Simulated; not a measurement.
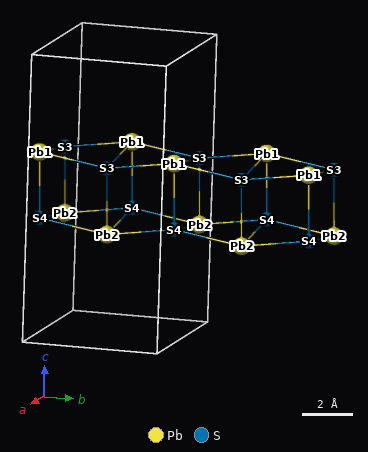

A crystal of PbS (set up in C2/m), before the relaxation. The picture is a ball-and-stick view of the conventional cell (2 times the calculation's cell), repeated 1 × 2 × 1 with one cell outlined, seen slightly off an axis. Lengths and directions refer to the drawn axes.

Computed with an electronic-structure code, DFT PBE+D3(BJ), scalar-relativistic, plane waves, PAW.

Input file:
```yaml
crystal:
  lattice:
    - [2.9405, -2.9, 0.0]
    - [2.9405, 2.9, 0.0]
    - [-1.08005, 0.0, 11.70929]
  atoms:
    - { symbol: Pb, position: [0.7756, 0.7756, 0.63638] }
    - { symbol: Pb, position: [0.2244, 0.2244, 0.36362] }
    - { symbol: S, position: [0.2684, 0.2684, 0.5986] }
    - { symbol: S, position: [0.7316, 0.7316, 0.4014] }
basis:
  ecutwfc: 420
kpoints:
  mp_grid: { grid: [8, 8, 4] }
hamiltonian:
  xc: pbe
  dispersion: d3bj
scf:
  occupations: { method: gaussian, width: 0.02 }
output:
  forces: true
  stress: true
  eigenvalues: true
  write_density: true
  write_potential: true
  elf: true
  volumetric_format: npy
relax:
  adjacent_minimum: "off"
  f_tol: 0.005
  max_steps: 80
  cell: { stress_tol: 0.05 }
```

Run as
```bash
dft run input.yaml --threads 1 --pin off --max-ram 2560MiB --backend cpu --events-out ev --progress --plain --runs-dir out
```

> Predict the outcome.

The largest moves relative to the cell, 0.91 Å, are those of S3 and S4. S4 goes roughly along −c. Largest moves by element: S 0.91 Å, Pb 0.69 Å. Cell: a 5.881 → 5.929 Å (+0.8 %), b 5.800 → 5.929 Å (+2.2 %), c 11.759 → 5.950 Å (−49.4 %), β 95.3° → 90.0°. Volume −47.6 %. Some distances before and after: Pb1–S4 9.023 → 2.977 Å, Pb1–S4 (another image) 2.751 → 2.973 Å, Pb1–S3 2.934 → 2.965 Å, Pb1–S3 (another image) 2.975 → 2.965 Å. New near contacts form: Pb1–S4 (9.02 → 2.98 Å), Pb2–S3 (9.02 → 2.98 Å). Bond angles that change, for instance: Pb2–S4–Pb2 162.7° → 180.0°, S4–Pb2–S4 162.9° → 180.0°, Pb1–S4–Pb2 98.7° → 90.0°. The space group (tolerance 0.01 Å) goes from C2/m (No. 12) to I4/mmm (No. 139). Over 22 accepted moves (25 points after the start) the energy falls by 187 meV per atom. Largest force component: 0.47 eV/Å at the start, 0.0019 eV/Å at the end. Pressure: −0.36 GPa at the start and −0.01 GPa at the end. The line search rejected the trial steps at points 11, 21 of the run, counted from 0. The SCF was repeated once at an unchanged geometry on a basis and grid sized afresh for the cell, which shifted the energy by 0.3 meV per atom at most.

Step by step:

```
step  E − E(0), meV/atom  largest force component, eV/Å  pressure, GPa  volume, Å³/atom                      note
   0                0.00                         0.4691          -0.36           49.925                          
   1              -15.00                         0.3407           0.88           50.735                          
   2              -20.14                         0.0288          -0.01           51.285                          
   3              -20.32                         0.0124          -0.03           51.214                          
   4              -21.08                         0.0040          -0.02           49.930                          
   5              -21.28                         0.0088          -0.04           49.623                          
   6              -22.41                         0.0451          -0.05           47.549                          
   7              -24.59                         0.1110           0.05           45.002                          
   8              -27.22                         0.2192           0.23           42.473                          
   9              -32.99                         0.2346           0.24           39.938                          
  10              -38.64                         0.3820           0.53           37.357                          
  11              -21.47                         0.5723          -1.84           37.347                  rejected
  12              -47.04                         0.0130          -0.32           36.601                          
  13              -53.64                         0.1024          -0.13           35.301                          
  14              -58.46                         0.0792          -0.22           34.506                          
  15              -78.52                         0.2420           0.02           31.875                          
  16              -98.58                         0.6077           0.95           29.284                          
  17             -130.33                         0.4622           0.85           27.388                          
  18             -150.17                         0.3908           1.67           25.710                          
  19             -170.19                         0.1921           1.29           25.667                          
  20             -183.41                         0.0844           0.12           26.228                          
  21             -180.58                         0.0598           0.33           26.015                  rejected
  22             -186.86                         0.0260          -0.09           26.197                          
  23             -187.12                         0.0074           0.10           26.104                          
  24             -187.14                         0.0019           0.00           26.147                          
  25             -186.84                         0.0019          -0.01           26.147  same geometry, new basis
```

The end point in the same view:

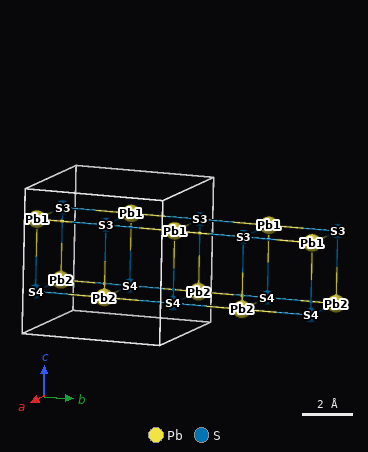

A run of the PBE+D3(BJ) cell relaxation behind this (4 atoms in its input) took 14 min on one thread of Arm Neoverse V1. The host was shared with other jobs. The program was a development build.
